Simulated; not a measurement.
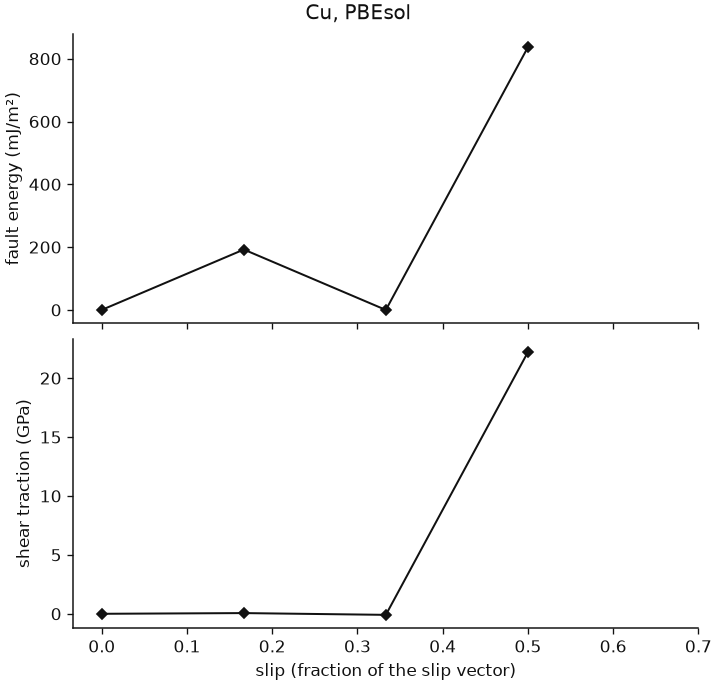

The plot gives the computed fault energy and shear traction against slip for Cu, space group P6_3/mmc (No. 194).

The given structure:
```yaml
crystal:
  lattice:
    - [-2.51980, 0.00000, 0.00000]
    - [-1.25990, -2.18221, 0.00000]
    - [0.00000, 0.00000, 16.47051]
  atoms:
    - { symbol: Cu, position: [0.00000, 0.00000, 0.43750] }
    - { symbol: Cu, position: [0.00000, 0.00000, 0.93750] }
    - { symbol: Cu, position: [0.33333, 0.33333, 0.06250] }
    - { symbol: Cu, position: [0.33333, 0.33333, 0.56250] }
    - { symbol: Cu, position: [0.00000, 0.00000, 0.18750] }
    - { symbol: Cu, position: [0.00000, 0.00000, 0.68750] }
    - { symbol: Cu, position: [0.66667, 0.66667, 0.31250] }
    - { symbol: Cu, position: [0.66667, 0.66667, 0.81250] }
```

Method: rigid slide of a crystal across a plane by tilting cell vector c, one fault a cell, unrelaxed, by plane-wave density functional theory with PAW datasets, free energies less that of the undisturbed cell; scalar-relativistic. Level: PBEsol, no spin polarisation.

- wave cutoff: 420 eV
- k mesh: 21×21×3
- occupations: Gaussian
- smearing width: 0.15 eV
- k shift: (0, 0, 0) (mesh steps)
- start: relaxed
- height of the cut: 0 (fraction of cell vector c)
- slip vector: (1, 1) (multiples of cell vectors a and b)

The point at slip 0.6667 is left out of the plot. What does the calculation give there?

```json
{"slip (fraction of the slip vector)": "0.6667", "fault energy (mJ/m²)": "2024.3", "shear traction (GPa)": "0.06"}
```

Timing: 5 of the runs behind this (PBEsol single point; inputs of 8 atoms) took 16 s to 2.2 min of wall time each (median 2.2 min), on 2 threads of Arm Neoverse V2. Launch command: `dft run input.yaml --threads 2 --pin off --max-ram 5120MiB --backend cpu --events-out ev --progress --plain --runs-dir out`. The hosts were shared with other jobs. The program was a development build.
